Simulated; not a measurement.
Single-point calculation, with input and output: MnSe (part 1 of 2)

- system: MnSe (Fm-3m, 2 atoms in the cell)
- method: DFT, PBE+U, PAW with the program's default frozen-core files, scalar-relativistic, Ueff = 7 eV on Mn d, spin-polarised

The structure derives from an entry of the Crystallography Open Database. It belongs to a series of runs on one base structure; here: U = 7 eV on Mn d, PAW files. Figures and captions count atoms from 1; the log counts them from 0 in places.

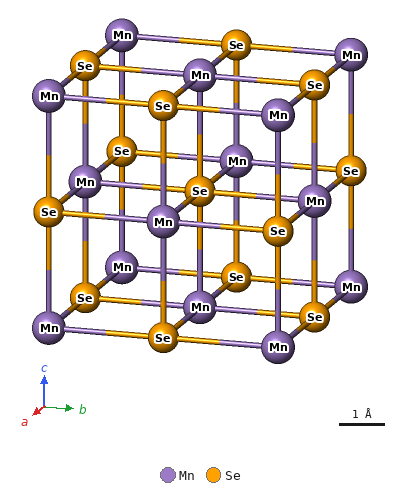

Figure 1. The structure (ball-and-stick view of the cell 4 times as large as that of the calculation, set on its symmetry axes, seen slightly off an axis). Near neighbours in the crystal (not all of them lie inside the picture): Mn has 6 Se at 2.72 Å; Se has 6 Mn at 2.72 Å.

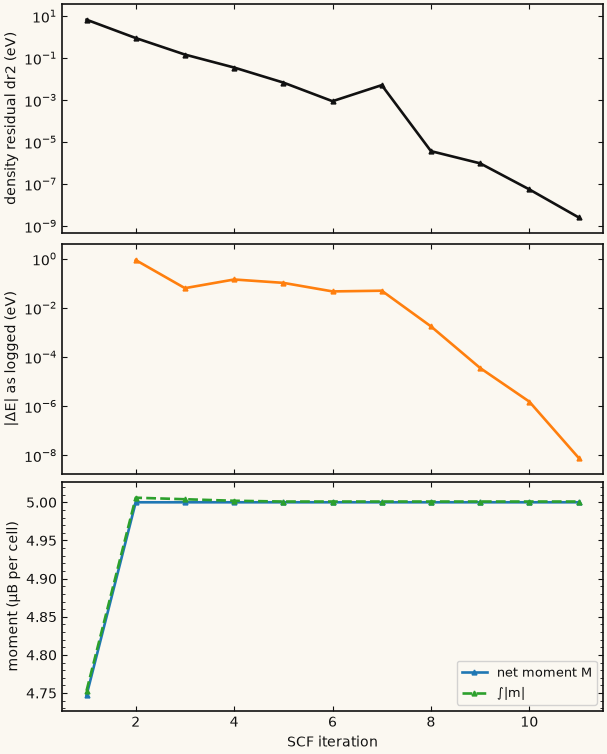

Figure 2. Convergence of the self-consistent field: density residual dr2, size of the energy change and magnetic moment against the SCF iteration. The residual comes down, with one marked jump up, by a factor of about 6, at step 7. The net moment goes from 4.7 to 5.0 μB per cell.

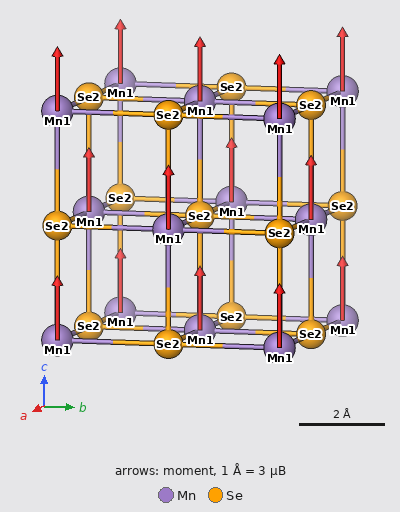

Figure 3. Magnetic moments of the sites as red arrows (ball-and-stick view of the cell 4 times as large as that of the calculation, set on its symmetry axes, seen slightly off an axis; atoms are numbered from 1 in the order of the input); small moments hardly show. The run is collinear, so the axis drawn is arbitrary. Site moments: Mn1 (4.64 μB). They are counted near the atoms and needn't add up to the moment of the cell.

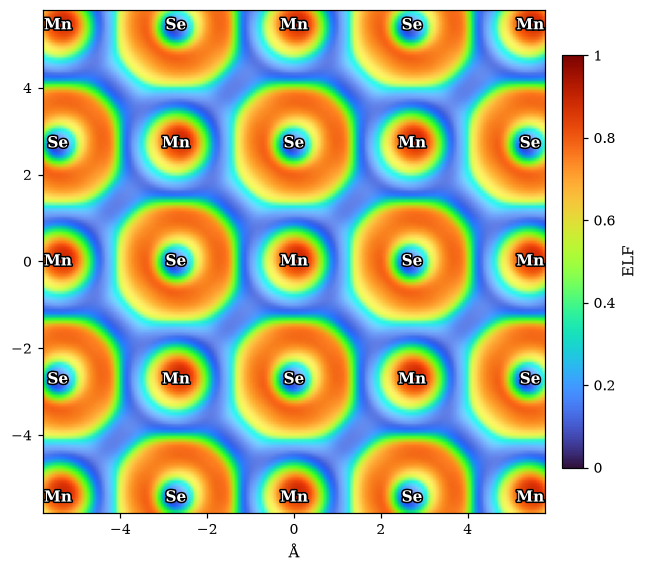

Figure 4. Electron localisation function on the (001) plane of the conventional cell. The plane passes through Mn and Se nuclei. Mn–Se (2.72 Å): the ELF is about 0.45 at the midpoint, as expected for ionic bonding with no shared pair. The strong features right at Mn lie inside the PAW spheres (semicore, d or f shells) and say nothing about bonding. In a PAW calculation such maps are meaningful between the atoms, not at the nuclei.

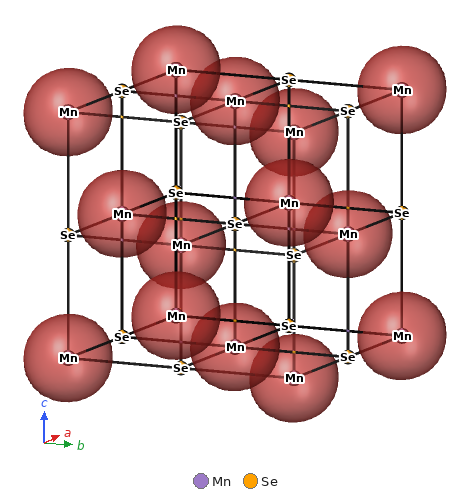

Figure 5. Isosurfaces of the magnetisation density (up minus down) at +0.2 (red) and −0.2 e/Å³ (blue), seen at an oblique angle. Sticks mark near contacts. The outline is the cell set on symmetry axes. The cell of the calculation (2 atoms) carries 5.0 μB net. Only one sign reaches the isovalue.

The input and output of the run follow.

## Input file
```yaml
crystal:
  lattice:
    - [0.0, 2.72, 2.72]
    - [2.72, 0.0, 2.72]
    - [2.72, 2.72, 0.0]
  atoms:
    - { symbol: Mn, position: [0.0, 0.0, 0.0], spin: 4.0 }
    - { symbol: Se, position: [0.5, 0.5, 0.5] }
magnetization:
  spin_polarized: true
kpoints:
  mp_grid: { grid: [11, 11, 11] }
scf:
  occupations: { method: fermi_dirac, width: 0.03 }
hamiltonian:
  xc: pbe
  pseudopotentials: { kind: paw }
  hubbard: { sites: [{ species: Mn, l: d, u_eff: 7 }] }
output:
  forces: true
  stress: true
  eigenvalues: true
  hubbard: { sites: [{ species: Mn, l: d }] }
  populations: true
  write_density: true
  write_potential: true
  elf: true
  volumetric_format: npy
```

Launched with:
```bash
dft run input.yaml --threads 1 --pin off --max-ram 3072MiB --backend cpu --events-out ev --progress --plain --runs-dir out
```

## Output
```
Mn: projections on atomic orbitals take those of the free atom [Ne] 3s2 3p6 3d5 4s2, of charge +0.00 (hamiltonian.pseudopotentials.projection_atoms); the dataset's partial waves leave at most 9.0e-7 of an orbital's norm unspanned inside its sphere
Se: projections on atomic orbitals take those of the free atom [Ar] 3d10 4s2 4p4, of charge +0.00 (hamiltonian.pseudopotentials.projection_atoms); the dataset's partial waves leave at most 2.3e-6 of an orbital's norm unspanned inside its sphere
Engine: dft, aarch64-unknown-linux-gnu
Pseudopotentials: kind: paw
Pseudopotential: Mn, paw, valence charge 15, recommended cutoff 420 eV (normal), Mn.paw
Pseudopotential: Se, paw, valence charge 16, recommended cutoff 420 eV (normal), Se.paw
Functional definition: PBE
  parameter kappa = 0.804
  parameter beta = 0.06672455060314922
  exchange = pbe_x(kappa = kappa, mu = beta*pi^2/3)
  correlation = pbe_c(beta = beta)
Crystal: 2 atoms, lattice volume = 40.247 Å³
Basis set: ecut = 420 eV, 749 PW (Γ), exchange–correlation on 54×54×54 points (8 copies of the dense FFT grid, shifted against one another)
Bands: 22, of which v1, the nominal top of the filled ones, is band 16 counted from 1 (15 counted from 0)
Symmetry: 48 space group operations
Space group: Fm-3m (ITA 225), of the structure as read, at distance tolerance 3.4e-5 Å
Magnetic group: BNS 225.116 (UNI 1618), of the structure as read, at distance tolerance 3.4e-5 Å
k-points: 56 of 1331
Non-local potential: Mn, projectors of the file, l = 0: 3, l = 1: 2, l = 2: 3, l = 3: 1
Non-local potential: Se, projectors of the file, l = 0: 2, l = 1: 2, l = 2: 3, l = 3: 1
PAW form: soft (Blöchl's): semilocal exchange-correlation on the pseudo side does not see the compensation charge
PAW one-centre angular grid: Mn, 590 points (default); XC on 64 Gauss nodes
PAW one-centre angular grid: Se, 590 points (default); XC on 64 Gauss nodes
Initial density: superposition of atomic densities (chi_scale 0.1, normalization cell, long waves kept (reshape's long-wave potential 0.00 eV rms))
Starting moments: Σ|m| = 4 μB on 1 of 2 sites
Initial wavefunctions: pseudopotential atomic-orbital guess
Functional: x = pbe(κ = 0.804, μ = 0.2195149727645171), c = pbe(β = 0.06672455060314922)
SCF iter   1: F=—  HF=-9368.086636 eV  |F-HF|=—  |Δ(HF+E_count)|=         —  Δρ=1.04e-1 (↑1.04e-1 ↓3.56e-2)  dr2=6.78e0  dr2_m=6.47e-1  M=4.747 μB ∫|m|=4.753 μB  β_m=1.00  ethr=3.10e-3  ⟨swp⟩=5.0  Hψ=10340  notcnv=0
preconditioner: auto → Kerker (q_TF=auto, 2.612 Å⁻¹)  [metal: Δε(μ)=0.045 eV  Ē_g=10.825 eV  σ=0.030 eV  W_gap=0.34  n_scr=14 (ndim 8)  ℏωp=21.1 eV  f_vac=0.000  D(μ)=1.12/eV (n_scr^D=8)]
spin=Collinear: Kerker preconditioning applied to the charge; magnetization (m = ρ↑ − ρ↓) channel mixes plain (no charge-response kernel on spin).
SCF iter   2: F=—  HF=-9367.199427 eV  |F-HF|=—  |Δ(HF+E_count)|=   8.87e-1  Δρ=4.38e-2 (↑4.38e-2 ↓1.48e-2)  dr2=9.07e-1  dr2_m=1.97e-1  M=5.000 μB ∫|m|=5.006 μB  β_m=1.00  ethr=3.10e-3  ⟨swp⟩=3.2  Hψ=6014  notcnv=0  defer=57
preconditioner: auto → none  [insulator: Δε(μ)=0.295 eV  Ē_g=11.080 eV  σ=0.030 eV  W_gap=0.98  n_scr=14 (ndim 8)  ℏωp=21.1 eV  f_vac=0.000  D(μ)=0.01/eV (n_scr^D=0)  ε∞_Penn≈4.6]
SCF iter   3: F=—  HF=-9367.135493 eV  |F-HF|=—  |Δ(HF+E_count)|=   6.39e-2  Δρ=1.27e-2 (↑1.27e-2 ↓8.38e-3)  dr2=1.48e-1  dr2_m=7.54e-3  M=5.000 μB ∫|m|=5.004 μB  β_m=1.00  ethr=2.93e-3  ⟨swp⟩=2.3  Hψ=3756  notcnv=0  defer=84
SCF iter   4: F=—  HF=-9367.279375 eV  |F-HF|=—  |Δ(HF+E_count)|=   1.44e-1  Δρ=6.95e-3 (↑6.95e-3 ↓5.29e-3)  dr2=3.57e-2  dr2_m=1.89e-3  M=5.000 μB ∫|m|=5.002 μB  β_m=1.00  ethr=4.78e-4  ⟨swp⟩=3.2  Hψ=5487  notcnv=0  defer=84
SCF iter   5: F=—  HF=-9367.384518 eV  |F-HF|=—  |Δ(HF+E_count)|=   1.05e-1  Δρ=3.27e-3 (↑8.97e-4 ↓3.27e-3)  dr2=6.86e-3  dr2_m=6.31e-4  M=5.000 μB ∫|m|=5.001 μB  β_m=0.30  ethr=1.15e-4  ⟨swp⟩=3.2  Hψ=4796  notcnv=0  defer=84
Mixer restart at iter 5: flushing history
spin-set hold released at iteration 5 (site moments contracting): the magnetisation degrees of freedom join the quasi-Newton model from the next iteration; the mixer history was flushed
SCF iter   6: F=—  HF=-9367.431618 eV  |F-HF|=—  |Δ(HF+E_count)|=   4.71e-2  Δρ=2.16e-3 (↑1.04e-3 ↓2.16e-3)  dr2=8.88e-4  dr2_m=8.64e-4  M=5.000 μB ∫|m|=5.001 μB  β_m=0.65  ethr=2.21e-5  ⟨swp⟩=2.1  Hψ=3715  notcnv=0  defer=84
SCF iter   7: F=—  HF=-9367.481928 eV  |F-HF|=—  |Δ(HF+E_count)|=   5.03e-2  Δρ=2.20e-3 (↑2.20e-3 ↓1.70e-3)  dr2=5.18e-3  dr2_m=6.73e-5  M=5.000 μB ∫|m|=5.001 μB  β_m=0.53  ethr=2.87e-6  ⟨swp⟩=2.5  Hψ=5113  notcnv=0  defer=84
SCF iter   8: F=—  HF=-9367.480145 eV  |F-HF|=—  |Δ(HF+E_count)|=   1.78e-3  Δρ=4.22e-4 (↑4.22e-4 ↓3.65e-4)  dr2=3.72e-6  dr2_m=5.58e-5  M=5.000 μB ∫|m|=5.001 μB  β_m=0.76  ethr=2.87e-6  ⟨swp⟩=2.4  Hψ=4967  notcnv=0  defer=84
SCF iter   9: F=—  HF=-9367.480181 eV  |F-HF|=—  |Δ(HF+E_count)|=   3.60e-5  Δρ=9.54e-5 (↑9.54e-5 ↓6.26e-5)  dr2=9.74e-7  dr2_m=2.20e-6  M=5.000 μB ∫|m|=5.001 μB  β_m=0.87  ethr=1.20e-8  ⟨swp⟩=2.0  Hψ=4041  notcnv=0  defer=84
iter 10 met the thresholds in force, and the SCF goes on: an eigenvalue changes by 1.13 meV, over its tolerance of 0.50 meV (output.eigenvalues, Limitations)
SCF iter  10: F=-9367.480183 eV  HF=-9367.480183 eV  |F-HF|=3.20e-8  |Δ(HF+E_count)|=   1.54e-6  Δρ=9.05e-6 (↑8.19e-6 ↓9.05e-6)  dr2=5.58e-8  dr2_m=1.45e-8  M=5.000 μB ∫|m|=5.001 μB  β_m=0.79  ethr=3.23e-10  ⟨swp⟩=8.2  Hψ=15362  notcnv=0
SCF iter  11: F=-9367.480183 eV  HF=-9367.480183 eV  |F-HF|=1.30e-9  |Δ(HF+E_count)|=   8.03e-9  Δρ=3.34e-6 (↑3.34e-6 ↓1.68e-6)  dr2=2.60e-9  dr2_m=1.90e-9  M=5.000 μB ∫|m|=5.001 μB  ethr=1.80e-10  ⟨swp⟩=4.8  Hψ=12911  notcnv=0
SCF 1 converged in 11 iterations: F = -9367.480183 eV  dr2 = 2.60e-9
  greatest PAW one-centre occupation: 1.003 electrons in one spin orbital (limit 2), on the Mn atom at site 0 (counted from 0), in its partial waves of l = 1
SCF converged after 11 iterations
an eigenvalue changed by more than its tolerance at an iteration that met the thresholds in force, so the SCF went on 1 time: the last check found none over its tolerance
Magnetization: 5.0000 μB (18.0000 up, 13.0000 down)
Absolute magnetization: 5.0002 μB (∫|ρ↑−ρ↓|, with the PAW one-centre terms)
Spin contamination: 0.0161 ħ² per cell (⟨S²⟩ above its minimum at these occupations)
Per-site moments (μB) at R_I (Å): [(4.637053855160611, 1.122), (0.028687350261518658, 1.122)]
Free energy (F): -9367.480183 eV
Harris-Foulkes:  -9367.480183 eV  (|F-HF|=1.30e-9)
Internal energy: -9367.480174 eV  (E = F + TS)
E sigma→0 (E₀):  -9367.480178 eV
Entropy (-TS):   -0.000009 eV (-0.005 meV/atom)
Fermi energy:    11.158270 eV
```

Time and hardware: the run behind this (2 atoms in its input) took 12 s on one thread of Arm Neoverse V1, with a peak memory of 0.41 GiB. The host was shared, and the program was a development build.
